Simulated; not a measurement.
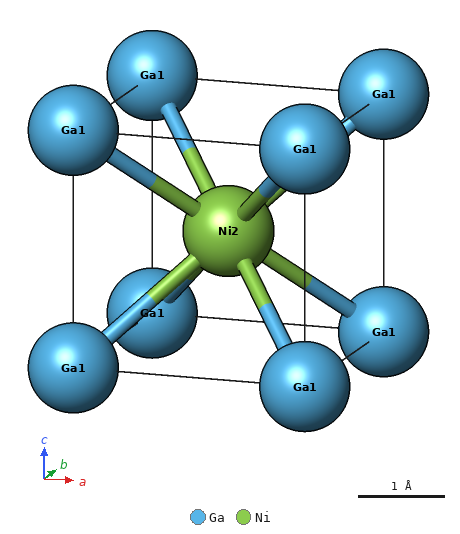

This is crystalline GaNi (set up in Pm-3m). A ball-and-stick model of the cell of the calculation, seen slightly off an axis.

These are results of an electronic-structure code, DFT PBEsol, scalar-relativistic, plane waves, PAW, not measurements. Set-up: plane-wave cutoff 420 eV; k-point mesh 14 × 14 × 14; occupations gaussian; smearing width 0.1 eV; no spin polarisation.

Change: All lengths are scaled by +1.0 % (volume +3.0 %), the atoms keeping their fractional coordinates. No relaxation follows.

> Predict the response.

Some distances before and after: Ga–Ni 2.488 → 2.513 Å. The space group stays Pm-3m (No. 221). Energy change: +5.5 meV per atom. Pressure: 0.0 GPa before, −4.8 GPa after. All forces vanish by symmetry. It is metallic before and after.

Limits of the set-up: an element that often carries a moment was run without spin polarisation.

Of two timed runs behind this (PBEsol single point; inputs of 2 atoms), the shorter took 3.1 s of wall time and the longer 26 s, on one thread of Arm Neoverse V1. The hosts were shared with other jobs. The program was a development build.
